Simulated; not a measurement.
# Run report: GdPd$_{3}$, single-point calculation (part 1 of 2)

The run: single-point calculation of GdPd$_{3}$ (Pm-3m, 4 atoms in the cell). Method and program: DFT, PBE+U, all-electron LAPW, scalar-relativistic, Ueff = 4 eV on Gd f, spin-polarised.

The structure derives from an entry of the Crystallography Open Database. It belongs to a series of runs on one base structure; here: U = 4 eV on Gd f, LAPW. Figures and captions count atoms from 1; the log counts them from 0 in places.

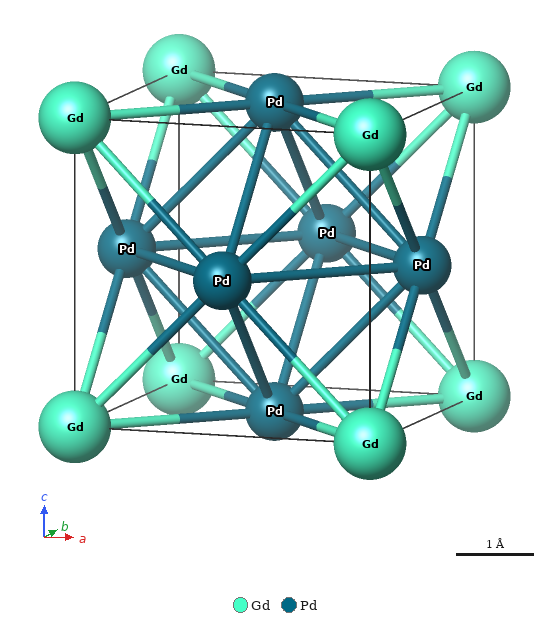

The input geometry (ball-and-stick view of the cell of the calculation, seen slightly off an axis). An atom can appear more than once, as a periodic image. Near neighbours in the periodic cell (some may lie outside the picture): Gd has 12 Pd at 2.88 Å; Pd has 4 Gd at 2.88 Å and 8 Pd at 2.88 Å.

**The input**
```yaml
crystal:
  lattice:
    - [4.08, 0.0, 0.0]
    - [0.0, 4.08, 0.0]
    - [0.0, 0.0, 4.08]
  atoms:
    - { symbol: Gd, position: [0.0, 0.0, 0.0], spin: 7.0 }
    - { symbol: Pd, position: [0.0, 0.5, 0.5] }
    - { symbol: Pd, position: [0.5, 0.0, 0.5] }
    - { symbol: Pd, position: [0.5, 0.5, 0.0] }
magnetization:
  spin_polarized: true
kpoints:
  mp_grid: { grid: [8, 8, 8] }
scf:
  occupations: { method: fermi_dirac, width: 0.05 }
hamiltonian:
  xc: pbe
  pseudopotentials: { kind: all_electron, lapw: { basis_error: 0.001 } }
  hubbard: { sites: [{ species: Gd, l: f, u_eff: 4 }] }
output:
  forces: true
  stress: true
  eigenvalues: true
  hubbard: { sites: [{ species: Gd, l: f }, { species: Pd, l: d }] }
  populations: true
  dos: { projected: true, de: 0.1, e_range: [-10, 8] }
```

Machine: 2 threads of Arm Neoverse V2, 24 GiB of memory available, shared host.

Launch command:
```bash
dft run input.yaml --threads 2 --pin off --max-ram 6144MiB --backend cpu --events-out ev --progress --plain --runs-dir out
```

**What the program printed**
```
Gd: projections on atomic orbitals take those of the free atom 1s2 2s2 2p6 3s2 3p6 3d10 4s2 4p6 4d10 4f7 5s2 5p6 5d1 6s2, of charge +0.00 (hamiltonian.pseudopotentials.projection_atoms)
Pd: projections on atomic orbitals take those of the free atom 1s2 2s2 2p6 3s2 3p6 3d10 4s2 4p6 4d10, of charge +0.00 (hamiltonian.pseudopotentials.projection_atoms)
LAPW: plane waves up to 8.146 Å⁻¹, error target 1.0e-3 eV per atom; small_component_spin mean_spin; Pd in spheres of 1.409 Å, 28 of its electrons in bands, Dirac shells []; Gd in spheres of 1.476 Å, 34 of its electrons in bands, Dirac shells [] (how accurate: hamiltonian.pseudopotentials.lapw.basis_error, Limitations)
Engine: dft, aarch64-unknown-linux-gnu
Pseudopotentials: kind: all_electron
Pseudopotential: Gd, LAPW, valence charge 34, lapw/all_electron/scalar/gaussian/Gd, Koelling and Harmon's equation, gaussian nucleus
Pseudopotential: Pd, LAPW, valence charge 28, lapw/all_electron/scalar/gaussian/Pd, Koelling and Harmon's equation, gaussian nucleus
Functional definition: PBE
  parameter kappa = 0.804
  parameter beta = 0.06672455060314922
  exchange = pbe_x(kappa = kappa, mu = beta*pi^2/3)
  correlation = pbe_c(beta = beta)
Crystal: 4 atoms, lattice volume = 67.917 Å³
Basis set: ecut = 252.80920098047773 eV, 619 PW (Γ), exchange–correlation at level 2
Bands: 75, of which v1, the nominal top of the filled ones, is band 59 counted from 1 (58 counted from 0)
Symmetry: 48 space group operations
Space group: Pm-3m (ITA 221), of the structure as read, at distance tolerance 4.1e-5 Å
Magnetic group: BNS 221.92 (UNI 1594), of the structure as read, at distance tolerance 4.1e-5 Å
k-points: 35 of 512
Non-local potential: Gd, projectors of the file, none
Non-local potential: Pd, projectors of the file, none
Initial density: superposition of atomic densities (chi_scale 0.1, normalization cell, long waves kept (reshape's long-wave potential 0.00 eV rms))
Starting moments: Σ|m| = 7 μB on 1 of 4 sites
Initial wavefunctions: plane waves of lowest kinetic energy (no species holds an atomic orbital)
Functional: x = pbe(κ = 0.804, μ = 0.2195149727645171), c = pbe(β = 0.06672455060314922)
iter 1 solved again at ethr=1.07e-2 eV; its pass at ethr=1.00e-1 eV (dr2=1.26e1 eV) is discarded
SCF iter   1: F=—  HF=-718623.358336 eV  |F-HF|=—  |Δ(HF+E_count)|=         —  Δρ=4.92e-2 (↑4.92e-2 ↓4.48e-2)  dr2=1.26e1  dr2_m=4.70e-3  M=7.026 μB ∫|m|=7.275 μB  β_m=0.30  ethr=1.07e-2  ⟨swp⟩=2.0  Hψ=31514  notcnv=0
Mixer restart at iter 1: flushing history
preconditioner: auto → Kerker (q_TF=auto, 2.991 Å⁻¹)  [metal: Δε(μ)=0.071 eV  Ē_g=11.318 eV  σ=0.050 eV  W_gap=0.34  n_scr=26 (ndim 8)  ℏωp=30.6 eV  f_vac=0.004  D(μ)=3.07/eV (n_scr^D=26)]
spin=Collinear: Kerker preconditioning applied to the charge; magnetization (m = ρ↑ − ρ↓) channel mixes plain (no charge-response kernel on spin).
iter 2 solved again at ethr=1.33e-4 eV; its pass at ethr=1.07e-2 eV (dr2=1.57e-1 eV) is discarded
SCF iter   2: F=—  HF=-718617.244294 eV  |F-HF|=—  |Δ(HF+E_count)|=    6.11e0  Δρ=6.51e-3 (↑5.64e-3 ↓6.51e-3)  dr2=1.57e-1  dr2_m=3.05e-4  M=7.065 μB ∫|m|=7.158 μB  β_m=0.27  ethr=1.33e-4  ⟨swp⟩=2.2  Hψ=25519  notcnv=0  defer=1
SCF iter   3: F=—  HF=-718616.504475 eV  |F-HF|=—  |Δ(HF+E_count)|=         —  Δρ=5.80e-3 (↑5.80e-3 ↓5.17e-3)  dr2=9.55e-2  dr2_m=4.30e-4  M=7.035 μB ∫|m|=7.189 μB  β_m=0.56  ethr=1.33e-4  ⟨swp⟩=2.0  Hψ=16211  notcnv=0
the basis was enlarged: its passes take 1.3 MiB over the memory plan, 2 of 2 planned eigensolver slots
SCF iter   4: F=—  HF=-718616.470733 eV  |F-HF|=—  |Δ(HF+E_count)|=   3.37e-2  Δρ=4.06e-3 (↑4.06e-3 ↓3.80e-3)  dr2=9.10e-2  dr2_m=2.46e-5  M=7.033 μB ∫|m|=7.207 μB  β_m=0.55  ethr=8.09e-5  ⟨swp⟩=2.0  Hψ=14531  notcnv=0
SCF iter   5: F=—  HF=-718616.462188 eV  |F-HF|=—  |Δ(HF+E_count)|=   8.54e-3  Δρ=2.47e-3 (↑2.38e-3 ↓2.47e-3)  dr2=3.90e-2  dr2_m=3.82e-6  M=7.027 μB ∫|m|=7.201 μB  β_m=0.70  ethr=7.71e-5  ⟨swp⟩=2.0  Hψ=13540  notcnv=0
SCF iter   6: F=—  HF=-718616.456860 eV  |F-HF|=—  |Δ(HF+E_count)|=   5.33e-3  Δρ=9.22e-4 (↑8.14e-4 ↓9.22e-4)  dr2=5.85e-3  dr2_m=2.86e-6  M=7.025 μB ∫|m|=7.191 μB  β_m=0.69  ethr=3.30e-5  ⟨swp⟩=2.0  Hψ=14817  notcnv=0
SCF iter   7: F=—  HF=-718616.455230 eV  |F-HF|=—  |Δ(HF+E_count)|=   1.63e-3  Δρ=3.08e-4 (↑3.08e-4 ↓2.75e-4)  dr2=1.27e-4  dr2_m=7.02e-7  M=7.024 μB ∫|m|=7.184 μB  β_m=0.67  ethr=4.96e-6  ⟨swp⟩=2.0  Hψ=15164  notcnv=0
SCF iter   8: F=—  HF=-718616.455338 eV  |F-HF|=—  |Δ(HF+E_count)|=   1.08e-4  Δρ=1.74e-4 (↑1.74e-4 ↓1.64e-4)  dr2=1.34e-4  dr2_m=4.24e-8  M=7.025 μB ∫|m|=7.185 μB  β_m=0.81  ethr=1.07e-7  ⟨swp⟩=2.7  Hψ=15192  notcnv=0
SCF iter   9: F=—  HF=-718616.455402 eV  |F-HF|=—  |Δ(HF+E_count)|=   6.41e-5  Δρ=9.23e-5 (↑9.23e-5 ↓9.11e-5)  dr2=6.77e-5  dr2_m=1.56e-9  M=7.024 μB ∫|m|=7.185 μB  β_m=0.86  ethr=1.07e-7  ⟨swp⟩=2.0  Hψ=15094  notcnv=0
SCF iter  10: F=—  HF=-718616.455385 eV  |F-HF|=—  |Δ(HF+E_count)|=   1.72e-5  Δρ=2.26e-5 (↑2.06e-5 ↓2.26e-5)  dr2=2.48e-6  dr2_m=8.59e-9  M=7.025 μB ∫|m|=7.185 μB  β_m=0.89  ethr=5.73e-8  ⟨swp⟩=2.0  Hψ=15094  notcnv=0
SCF iter  11: F=—  HF=-718616.455384 eV  |F-HF|=—  |Δ(HF+E_count)|=   5.60e-7  Δρ=7.90e-6 (↑7.39e-6 ↓7.90e-6)  dr2=1.47e-7  dr2_m=9.56e-10  M=7.025 μB ∫|m|=7.185 μB  β_m=0.94  ethr=2.10e-9  ⟨swp⟩=2.0  Hψ=15094  notcnv=0
SCF iter  12: F=-718616.455384 eV  HF=-718616.455384 eV  |F-HF|=0.00e0  |Δ(HF+E_count)|=   4.47e-8  Δρ=2.04e-6 (↑1.98e-6 ↓2.04e-6)  dr2=9.96e-9  dr2_m=5.10e-11  M=7.025 μB ∫|m|=7.185 μB  ethr=1.25e-10  ⟨swp⟩=2.0  Hψ=15094  notcnv=0
SCF 1 converged in 12 iterations: F = -718616.455384 eV  dr2 = 9.96e-9
```

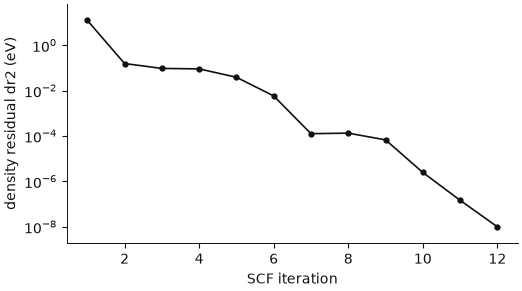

Convergence of the self-consistent field: density residual dr2 against the SCF iteration. The residual falls almost steadily, with no more than small rises.

```
SCF converged after 12 iterations
Magnetization: 7.0246 μB (62.5123 up, 55.4877 down)
Absolute magnetization: 7.1847 μB (∫|ρ↑−ρ↓|)
Spin contamination: 0.0395 ħ² per cell (⟨S²⟩ above its minimum at these occupations)
Per-site moments (μB) at R_I (Å): [(7.040353033661109, 1.47616354327198), (-0.0209299423835958, 1.4088320809793482), (-0.0209299423835958, 1.4088320809793482), (-0.0209299423835958, 1.4088320809793482)]
Free energy (F): -718616.455384 eV
Harris-Foulkes:  -718616.455384 eV  (|F-HF|=0.00e0)
Internal energy: -718616.442787 eV  (E = F + TS)
E sigma→0 (E₀):  -718616.449086 eV
Entropy (-TS):   -0.012597 eV (-3.149 meV/atom)
Fermi energy:    20.897105 eV
--- Per-component energies (eV) ---
  E_band       = -11991.526252
  E_kinetic    = 763274.139373
  E_xc         = -18577.553892
  E_hubbard    = 0.122551  (on-site DFT+U / exact-exchange correction)
  E_vhub       = -13.868555  (the Hubbard potential's part of the band-sum identity)
  E_electrostatic = -1463313.150819  (all electrons and nuclei)
  E_smearing   = -0.012597  (= −TS)
  E_closure    = 0.000000  (closes the sum)
  E_atoms      = -718588.065066  (free atoms, spherical and without spin; not in F)
  Σ components = -718616.455384   (vs F -718616.455384, Δ=0.00e0)
  Basis errors (estimates in eV, not in F): energy 2.4e-4 per atom: plane waves 2.0e-4 (1.0e-4 summed), levels above the bands 1.1e-113, relativity 1.2e-7, radial functions 3.9e-5, core shells 1.2e-6; eigenvalues (radial functions only) 2.2e-6; not estimated: angular momenta, meshes, grids; target (lapw.basis_error) 1.0e-3; muffin-tin radii Pd 1.409 Å, Gd 1.476 Å
--- Forces (eV/Å), atoms counted from 1 ---
  atom   1  Gd    -0.00000000     0.00000000     0.00000000
  atom   2  Pd     0.00000000    -0.00000000    -0.00000000
  atom   3  Pd    -0.00000000     0.00000000     0.00000000
  atom   4  Pd    -0.00000000    -0.00000000     0.00000000
  max |Σ_I F_I| component: 1.53e-30 eV/Å
--- Stress (GPa, compression-positive) ---
        7.347070      -0.000000       0.000000
       -0.000000       7.347070       0.000000
        0.000000       0.000000       7.347070
  P = ⅓ Tr σ = 7.3471 GPa (73.471 kbar)
--- Band table (eV; the first three rows and the last of 70) ---
  k-point 0 ↑: bands = ["-303.2366", "-303.2366", "-303.2366", "-303.2272", "-303.2272", "-303.2272", "-303.1706", "-303.1706", "-303.1706", "-303.1706", "-303.1706", "-303.1706", "-303.1324", "-303.1324", "-303.1324", "-250.3620", "-250.3620", "-250.3620", "-121.8802", "-121.8802", "-121.8751", "-121.8751", "-121.8751", "-62.9543", "-62.9256", "-62.9256", "-28.7815", "-28.7815", "-28.7815", "-28.7196", "-28.7196", "-28.7196", "-28.5491", "-28.5491", "-28.5491", "-23.3901", "-0.8182", "-0.8182", "-0.8182", "14.6397", "14.9846", "14.9846", "14.9846", "15.0019", "15.0019", "15.0019", "15.0048", "16.0313", "16.0313", "16.4800", "16.5536", "16.5536", "16.5536", "18.6296", "18.6296", "18.6296", "19.9365", "19.9365", "20.4534", "20.9121", "20.9121", "20.9121", "24.5250", "24.5250", "24.8142", "24.8142", "24.8142", "27.0138", "27.0138", "27.0138", "31.8398", "31.8398", "31.8398", "32.6541", "33.6485"]
```

Time and hardware: the run behind this (4 atoms in its input) took 72 s on 2 threads of Arm Neoverse V2. The machine was shared, so the time is rough. The program was a development build.
